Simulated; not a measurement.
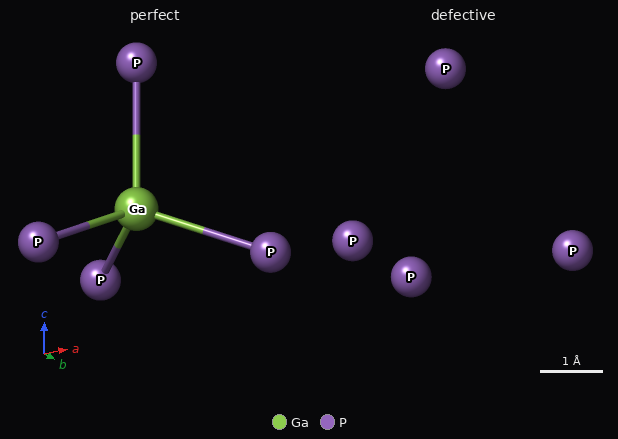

Left: perfect GaP. Right: the same region with one point defect, after relaxing the atoms in a supercell of 48 sites. The picture is a ball-and-stick view of the atoms within 3.8 Å of one point, seen from a free direction.

Method: DFT PBE, scalar-relativistic, plane waves, PAW. Settings: plane-wave cutoff 420 eV; k-point mesh 2 × 2 × 2; occupations gaussian; smearing width 0.01 eV; collinear spin. The cell is small and the k-mesh coarse, so the numbers are rough. The axes drawn are those of the host's conventional cell.

Q: What kind of defect was made?

A: A gallium atom is taken out (a vacancy).

The charge state of the cell is 0.

Q: How does the lattice respond?

A: Around the empty Ga site the host had 4 P at 2.38 to 2.39 Å; after relaxation the nearest atoms are 4 P at 2.26 to 2.30 Å. Of the host's atoms, a phosphorus atom moves furthest from its site, by 0.12 Å. Relaxing the atoms from the host's sites lowers the energy by 0.11 eV. At a tolerance of 0.02 Å the relaxed supercell has space group R3.

Wall times, where recorded: PBE single point (48 atoms), 23 s on 4 threads of Arm Neoverse V1; PBE relaxation (47 atoms), 3.4 min on 4 threads of virtual AMD Turin (Zen 5). This isn't a like-for-like benchmark. The machines were shared, so the times are rough. The program was a development build.
